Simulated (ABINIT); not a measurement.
# Ti (Im-3m) in ABINIT: convergence with nband

Aim: find how far nband must go before the results for Ti settle, at PBE. This setting moves, with any that are tied to it; all else stays.

Program: ABINIT 10.8.3 (patched build). These are calculated values, not measurements. Logs are shortened: lines on timing, memory, paths and dates and some standing lists are left out, and cuts for length are marked. The log counts tension as positive stress, the text compression.

**1. Starting point**

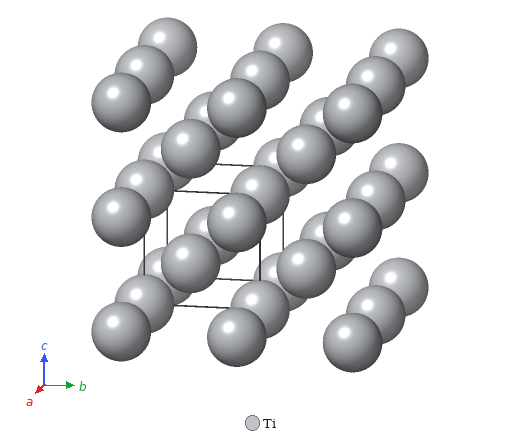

The structure, seen slightly off an axis (titanium light grey).

This isn't the form of Ti at room conditions, which is hcp.

**2. With nband 7**

run.abi reads:

```
# Pseudopotentials
pp_dirpath "./"
pseudos "Ti.upf"

# Structure
acell 3*1.0
rprim
    -3.1010405705     3.1010405705     3.1010405705
     3.1010405705    -3.1010405705     3.1010405705
     3.1010405705     3.1010405705    -3.1010405705
ntypat 1
znucl 22
natom 1
typat 1
xred
     0.0000000000     0.0000000000     0.0000000000

# Plane-wave basis
ecut 42.0

# k points
kptopt 1
ngkpt 11 11 11
nshiftk 1
shiftk 0.0 0.0 0.0

# Exchange and correlation
ixc 11

# Bands and occupations
nband 7
occopt 4
tsmear 0.1 eV

# SCF cycle
nstep 100
tolvrs 1.0e-10

# Output
iomode 3
prtwf 0
prtden 0
prteig 0
prtebands 0
```

Potentials or basis: PseudoDojo NC SR PBE v0.5 standard.

The run is started by

```console
$ abinit run.abi > log 2>&1
```

run.abo:

```text
.Version 10.8.3 of ABINIT
 Symmetries : space group Im -3 m (#229); Bravais cI (body-center cubic)
================================================================================
 Values of the parameters that define the memory need of the present run
     intxc =       0    ionmov =       0      iscf =       7    lmnmax =       6
     lnmax =       6     mgfft =      32  mpssoang =       3    mqgrid =    3001
     natom =       1  nloc_mem =       1    nspden =       1   nspinor =       1
    nsppol =       1      nsym =      48    n1xccc =    2501    ntypat =       1
    occopt =       4   xclevel =       2
       mpw =        1565          nfft =       32768          nkpt =          56
================================================================================
================================================================================

--------------------------------------------------------------------------------
------------- Echo of variables that govern the present computation ------------
--------------------------------------------------------------------------------
 -outvars: echo values of preprocessed input variables --------
            acell      1.0000000000E+00  1.0000000000E+00  1.0000000000E+00 Bohr
              amu      4.78800000E+01
             ecut      4.20000000E+01 Hartree
                       outvar_i_n : Printing only first  50 k-points.
              ixc          11
                       outvar_i_n : Printing only first  50 k-points.
         kptrlatt       11    0    0      0   11    0      0    0   11
          kptrlen      5.90827581E+01
            natom           1
            nband           7
            ngfft          32      32      32
             nkpt          56
            nstep         100
             nsym          48
           ntypat           1
                       prtocc : prtvol=0, do not print more k-points.
           occopt           4
           prtden           0
        prtebands           0
           prteig           0
            prtwf           0
[... 130 lines left out ...]
 frms,max,avg= 0.0000000E+00 0.0000000E+00   0.000E+00  0.000E+00  0.000E+00 h/b

 cartesian forces (eV/Angstrom) at end:
    1     -0.00000000000000    -0.00000000000000    -0.00000000000000
 frms,max,avg= 0.0000000E+00 0.0000000E+00   0.000E+00  0.000E+00  0.000E+00 e/A
 length scales=  1.000000000000  1.000000000000  1.000000000000 bohr
              =  0.529177210544  0.529177210544  0.529177210544 angstroms
 Fermi (or HOMO) energy (hartree) =   0.35030   Average Vxc (hartree)=  -0.42248
 Eigenvalues (hartree) for nkpt=  56  k points:
 kpt#   1, nband=  7, wtk=  0.00075, kpt=  0.0000  0.0000  0.0000 (reduced coord)
  -1.72703   -0.84110   -0.84110   -0.84110    0.13366    0.38660    0.38660
      occupation numbers for kpt#   1
   2.00000    2.00000    2.00000    2.00000    2.00000    0.00000    0.00000
 prteigrs : prtvol=0 or 1, do not print more k-points.

--- !EnergyTerms
iteration_state     : {dtset: 1, }
comment             : Components of total free energy in Hartree
kinetic             :  2.35212389270162E+01
hartree             :  1.22408811781784E+01
xc                  : -8.72240514357120E+00
Ewald energy        : -4.22478846064275E+01
psp_core            :  1.47695658227804E+00
local_psp           : -4.61801498673576E+01
non_local_psp       :  5.60437441667927E-01
internal            : -5.93509254882158E+01
'-kT*entropy'       : -1.24195639893361E-04
total_energy        : -5.93510496838557E+01
total_energy_eV     : -1.61502433705181E+03
band_energy         : -7.35417911733989E+00
...

 Cartesian components of stress tensor (hartree/bohr^3)
  sigma(1 1)=  9.04199292E-05  sigma(3 2)=  0.00000000E+00
  sigma(2 2)=  9.04199292E-05  sigma(3 1)=  0.00000000E+00
  sigma(3 3)=  9.04199292E-05  sigma(2 1)=  0.00000000E+00

-Cartesian components of stress tensor (GPa)         [Pressure= -2.6602E+00 GPa]
- sigma(1 1)=  2.66024616E+00  sigma(3 2)=  0.00000000E+00
- sigma(2 2)=  2.66024616E+00  sigma(3 1)=  0.00000000E+00
- sigma(3 3)=  2.66024616E+00  sigma(2 1)=  0.00000000E+00

== END DATASET(S) ==============================================================
================================================================================

 -outvars: echo values of variables after computation  --------
            acell      1.0000000000E+00  1.0000000000E+00  1.0000000000E+00 Bohr
           etotal     -5.9351049684E+01
            fcart     -0.0000000000E+00 -0.0000000000E+00 -0.0000000000E+00
            rprim     -3.1010405705E+00  3.1010405705E+00  3.1010405705E+00
                       3.1010405705E+00 -3.1010405705E+00  3.1010405705E+00
                       3.1010405705E+00  3.1010405705E+00 -3.1010405705E+00
           strten      9.0419929238E-05  9.0419929238E-05  9.0419929238E-05
                       0.0000000000E+00  0.0000000000E+00  0.0000000000E+00
 Calculation completed.
```

It took 29 s on 1 thread of Arm Neoverse V1, shared host; peak memory 0.07 GiB.

Results:

```
Free energy                                           : -1615.0243 eV
Pressure                                              : -2.7 GPa
Band gap on the k mesh                                : none (metal or under the smearing width)
Valence electrons inside the program's atomic spheres : Ti 9.52 (radii [1.0584] Å)
```

**3. With nband 8**

Changes to run.abi since step 2:

```diff
@@ -30,3 +30,3 @@
 # Bands and occupations
-nband 7
+nband 8
 occopt 4
```

Potentials or basis: PseudoDojo NC SR PBE v0.5 standard.

The run is started by

```console
$ abinit run.abi > log 2>&1
```

It took 30 s on 1 thread of Arm Neoverse V1, shared host; peak memory 0.07 GiB.

The run converged. Its results:

- Free energy: -1615.0243 eV
- Pressure: -2.7 GPa
- Band gap on the k mesh: none (metal or under the smearing width)
- Valence electrons inside the program's atomic spheres: Ti 9.52 (radii [1.0584] Å)

**4. With nband 9**

Changes to run.abi since step 3:

```diff
@@ -30,3 +30,3 @@
 # Bands and occupations
-nband 8
+nband 9
 occopt 4
```

The run is started by

```console
$ abinit run.abi > log 2>&1
```

Run time: 23 s. Hardware: 1 thread of Arm Neoverse V1, shared host; peak memory 0.07 GiB.

The run converged. Its results:

| Quantity | Value |
| --- | --- |
| Free energy | -1615.0243 eV |
| Pressure | -2.7 GPa |
| Band gap on the k mesh | none (metal or under the smearing width) |
| Valence electrons inside the program's atomic spheres | Ti 9.52 (radii [1.0584] Å) |

**5. With nband 10**

Changes to run.abi since step 4:

```diff
@@ -30,3 +30,3 @@
 # Bands and occupations
-nband 9
+nband 10
 occopt 4
```

The run is started by

```console
$ abinit run.abi > log 2>&1
```

It took 20 s on 1 thread of Arm Neoverse V1, shared host; peak memory 0.07 GiB.

It converged, with:

- Free energy: -1615.0243 eV
- Pressure: -2.7 GPa
- Band gap on the k mesh: none (metal or under the smearing width)
- Valence electrons inside the program's atomic spheres: Ti 9.52 (radii [1.0584] Å)

**6. With nband 11**

Changes to run.abi since step 5:

```diff
@@ -30,3 +30,3 @@
 # Bands and occupations
-nband 10
+nband 11
 occopt 4
```

Potentials or basis: PseudoDojo NC SR PBE v0.5 standard.

The run is started by

```console
$ abinit run.abi > log 2>&1
```

Run time: 22 s. Hardware: 1 thread of Arm Neoverse V1, shared host; peak memory 0.07 GiB.

The run converged. Its results:

| Quantity | Value |
| --- | --- |
| Free energy | -1615.0243 eV |
| Pressure | -2.7 GPa |
| Band gap on the k mesh | none (metal or under the smearing width) |
| Valence electrons inside the program's atomic spheres | Ti 9.52 (radii [1.0584] Å) |

**7. With nband 14**

Changes to run.abi since step 6:

```diff
@@ -30,3 +30,3 @@
 # Bands and occupations
-nband 11
+nband 14
 occopt 4
```

The run is started by

```console
$ abinit run.abi > log 2>&1
```

It took 23 s on 1 thread of Arm Neoverse V1, shared host; peak memory 0.07 GiB.

The run converged. Its results:

| Quantity | Value |
| --- | --- |
| Free energy | -1615.0243 eV |
| Pressure | -2.7 GPa |
| Band gap on the k mesh | none (metal or under the smearing width) |
| Valence electrons inside the program's atomic spheres | Ti 9.52 (radii [1.0584] Å) |

**8. With nband 20**

Changes to run.abi since step 7:

```diff
@@ -30,3 +30,3 @@
 # Bands and occupations
-nband 14
+nband 20
 occopt 4
```

The run is started by

```console
$ abinit run.abi > log 2>&1
```

Wall time 37 s (1 thread of Arm Neoverse V1, shared host); peak memory 0.08 GiB.

The run converged. Its results:

| Quantity | Value |
| --- | --- |
| Free energy | -1615.0243 eV |
| Pressure | -2.7 GPa |
| Band gap on the k mesh | none (metal or under the smearing width) |
| Valence electrons inside the program's atomic spheres | Ti 9.52 (radii [1.0584] Å) |

**9. Result**

```
nband  energy less the tightest run (meV/atom)  SCF cycles  CPU time (s)  peak memory (GiB)
    7                                     0.00          21            29               0.07
    8                                     0.00          19            30               0.07
    9                                     0.00          12            23               0.07
   10                                     0.00           9            20               0.07
   11                                     0.00           9            22               0.07
   14                                     0.00           7            23               0.07
   20                                     0.00           8            37               0.08
```

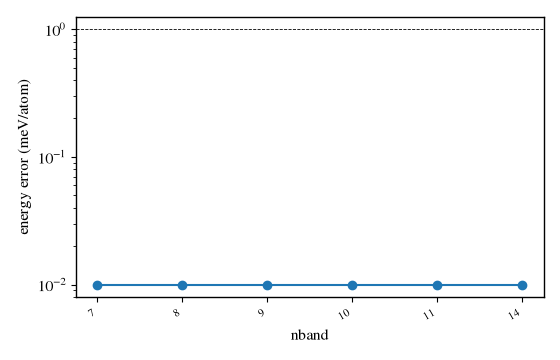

Size of the energy error against the tightest run, which is left out; errors under 0.01 meV/atom are drawn at 0.01, and the dashed line marks 1 meV/atom.

Against the tightest run, the energy stays within 1 meV/atom from 7 on. The tightest run that finished is the yardstick and may itself not be fully converged.
